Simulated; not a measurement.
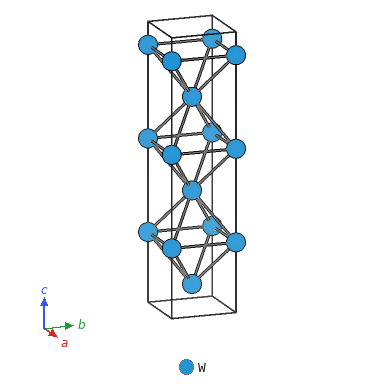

System: W, space group Fm-3m (No. 225). The picture shows the cell.

Structure:
```xyz
6
Lattice="-2.0300 -2.0300 0.0000 2.0300 -2.0300 0.0000 0.0000 0.0000 12.1800" Properties=species:S:1:pos:R:3 pbc="T T T"
W     0.0000    0.0000   11.1648
W     0.0000   -2.0300    1.0148
W     0.0000    0.0000    3.0448
W     0.0000   -2.0300    5.0748
W     0.0000    0.0000    7.1048
W     0.0000   -2.0300    9.1348
```

Method: rigid slide of a crystal across a plane by tilting cell vector c, one fault a cell, unrelaxed, by plane-wave density functional theory with PAW datasets, free energies less that of the undisturbed cell; scalar-relativistic. Level: r2SCAN, no spin polarisation.

| setting | value |
| --- | --- |
| wave cutoff | 500 eV |
| k mesh | 16×16×4 |
| occupations | Gaussian |
| smearing width | 0.15 eV |
| k shift | (0, 0, 0) (mesh steps) |
| start | as given |
| height of the cut | 0 (fraction of cell vector c) |
| slip vector | (1, -1) (multiples of cell vectors a and b) |

The points at slip 0.5833, 0.6667, 0.75, 0.8333 and 0.9167 follow from computed ones by symmetry.

What does the calculation give for the fault energy and shear traction against slip? The slip takes the values 0.0000, 0.0833, 0.1667, 0.2500, 0.3333, 0.4167, 0.5000, 0.5833, 0.6667, 0.7500, 0.8333, 0.9167.

The highest fault energy among the points, a lower bound to the barrier to rigid slip along this vector, is 6090 mJ/m² at slip 0.5; at slip 0.0833 the energy lies below that of the undisturbed crystal (−11.1 mJ/m²), which is therefore not the lowest state along this slip. The shear traction goes from 0 GPa at slip 0.0000 to −4 GPa at 0.9167, not monotonically, with a high of 53 GPa at 0.2500 and a low of −53 GPa at 0.7500. The spacing at cut is 2.03 Å.

```
slip (fraction of the slip vector)  fault energy (mJ/m²)  shear traction (GPa)
                            0.0000                   0.0                     0
                            0.0833                 -11.1                     4
                            0.1667                 524.6                    30
                            0.2500                1985.9                    53
                            0.3333                3814.8                    52
                            0.4167                5385.8                    38
                            0.5000                6093.9                     0
                            0.5833                5385.8                   -38
                            0.6667                3814.8                   -52
                            0.7500                1985.9                   -53
                            0.8333                 524.6                   -30
                            0.9167                 -11.1                    -4
```

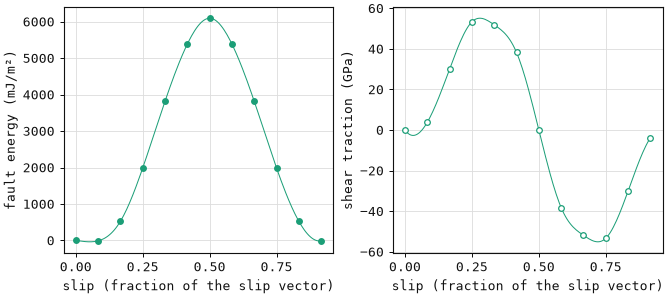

Keep in mind: atoms far too close at some points of the scan; reference crystal is not relaxed.

Run times: 7 of the runs behind this (r2SCAN single point; inputs of 6 atoms) took 12 to 28 s of wall time each (median 27 s), on 2 threads of AMD EPYC 9R45 (Zen 5). Launch command: `dft run input.yaml --threads 2 --pin off --max-ram 5120MiB --backend cpu --events-out ev --progress --plain --runs-dir out`. The hosts were shared, and the program was a development build.
